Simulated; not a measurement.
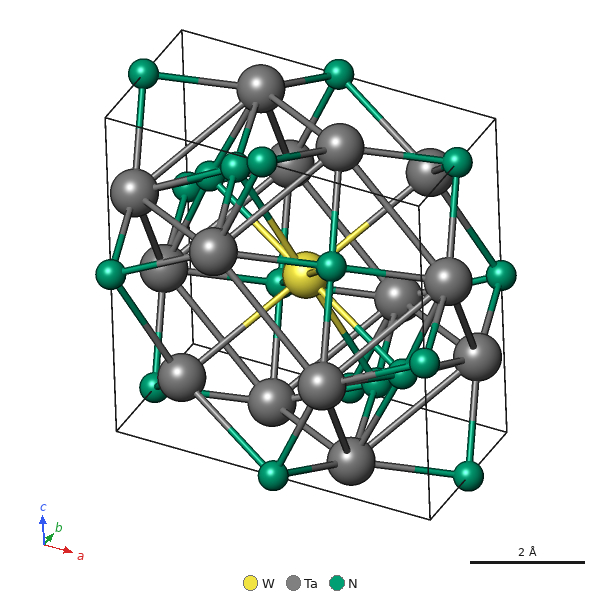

Ball-and-stick drawing of the structure, looking slightly off an axis. The frame is the supercell; atoms at its boundary are shown with their periodic copies. The host is TaN, in a cell of 18 sites, and the cell is neutral.

> Identify the point defect.

Tungsten on a tantalum site (a substitutional impurity). It is bonded to six N and two Ta (about 2.7 Å to N, 2.9 Å to Ta). Some metal-metal contacts may not be counted.

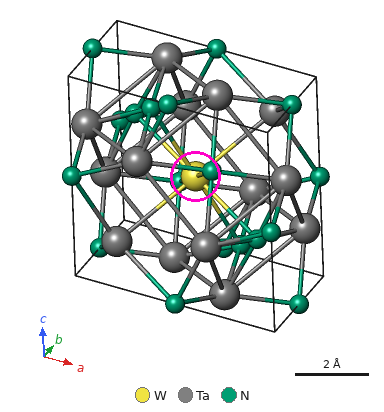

The same cell with a ring at the defect's site.

The atoms were relaxed in the host's cell with DFT PBE, scalar-relativistic, plane waves, PAW.

The PBE relaxation behind this (18 atoms in its input) took 28 s of wall time on 4 threads of AMD EPYC 9B14 (Zen 4), with a peak memory of 1 GiB. The machine was shared, and the program was a development build.
